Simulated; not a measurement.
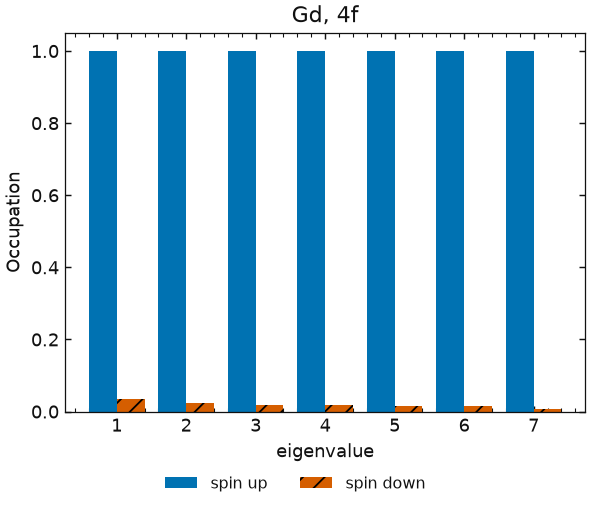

Describe the figure.

Eigenvalues of the local occupation matrix of the f shell (Löwdin-orthogonalised atomic projectors). System: GdFe₄B, space group P6/mmm, 12 atoms in the cell. Level of theory: DFT PBE, scalar-relativistic, plane waves, PAW, spin-polarised, 9×9×6 k mesh, 420 eV cutoff, Gaussian smearing of 0.05 eV.

Counting eigenvalues over 0.6 as filled, Gd has 7 filled f states (f⁷), 7 up and 0 down; the eigenvalues sum to 7.1. The small eigenvalues come from mixing with neighbours' orbitals.

The run may have settled in a state above the lowest, so this need not be the ground state. Spin-orbit coupling is left out, which matters for Gd. Open shells can settle in several states, and this one need not be the lowest.

Time and hardware: the PBE cell relaxation behind this (12 atoms in its input) took 2.1 min on 8 threads of Arm Neoverse V1, with a peak memory of 1.9 GiB. The host was shared, so the time is rough. The program was a development build.
